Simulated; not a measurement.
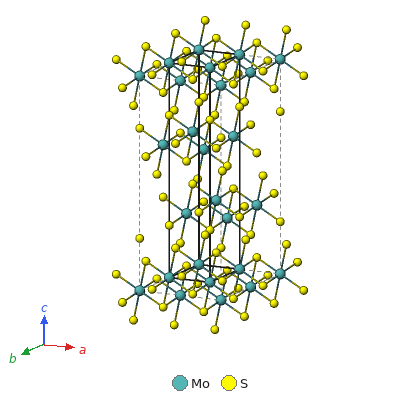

MoS2, space group R-3m (No. 166), a = 3.139 Å, b = 3.139 Å, c = 17.818 Å, α = 90.00°, β = 90.00°, γ = 120.00°. Source: the geometry relaxed with the program, DFT, PBE-D3(BJ), plane waves, PAW. Forms under 0.4 % of the area are left out.

Q: Estimate the growth shape by the BFDH rule (face distance proportional to 1/d, absences counted).

A: The forms computed, by share of the surface:

```csv
form,faces,d (Å),share of area (%)
{003},2,5.939,49.3
{101},6,2.687,34.2
{012},6,2.600,16.5
```

The crystal is plate-like. Widths along a, b and c stand as 1.00 : 1.00 : 0.39.

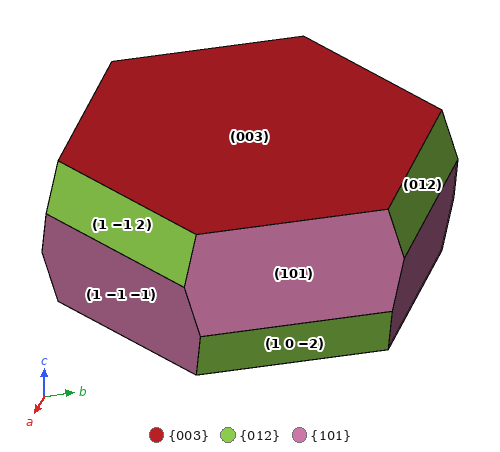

The computed shape, faces indexed. The rule is geometric and ignores bonding and growth conditions.

Run time: the PBE-D3(BJ) relaxation behind this (3 atoms in its input) took 8.2 s of wall time on 2 threads (processor not recorded). The program was a development build.
